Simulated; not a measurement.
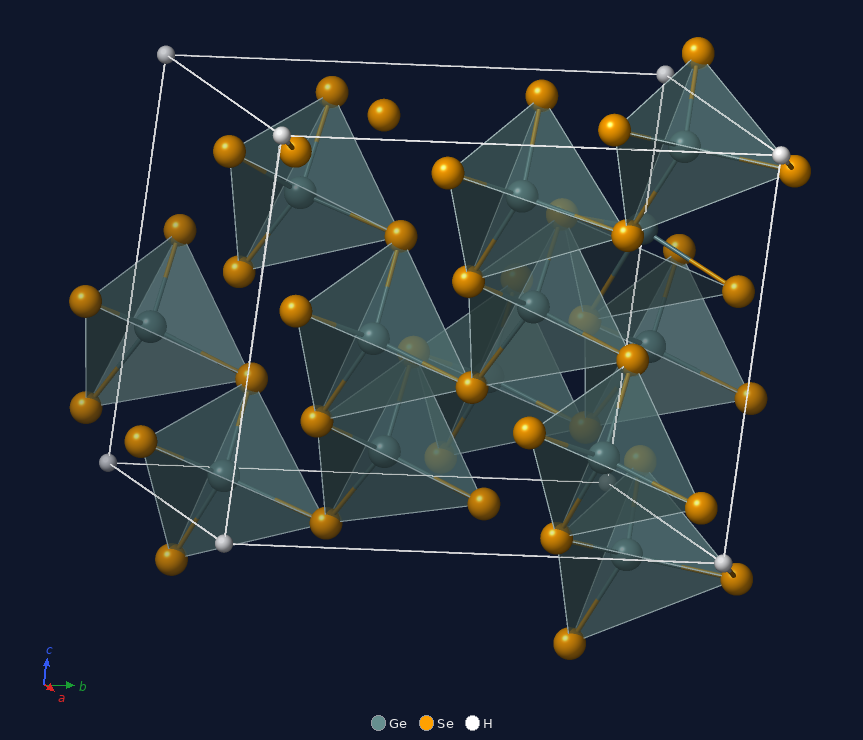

Drawn in the polyhedral manner and seen slightly off an axis. The wireframe shows the simulation cell. Some atoms of the next cells are drawn as well. Cell: a = 9.703 Å, b = 10.715 Å, c = 10.715 Å, α = 78.17°, β = 63.08°, γ = 63.08°.

What structure is drawn here?

It has the composition Ge$_{10}$HSe$_{20}$. Its symmetry is the lowest possible, P1. Content of the cell: 10 Ge, 1 H, 20 Se (Z = 1). About every H there is one Se at about 1.5 Å. The bonds build a three-dimensional framework.

The structure was taken from a structure listed in the Materials Project, repeated into a supercell with a point defect put in. The atoms were relaxed in a fixed cell with DFT PBE, scalar-relativistic, plane waves, PAW.

The PBE relaxation behind this (31 atoms in its input) needed 8.7 min of wall time on 4 threads of Intel Xeon Platinum 8259CL (Skylake/Cascade Lake), with a peak memory of 5 GiB. The host was shared with other jobs. The program was a development build.
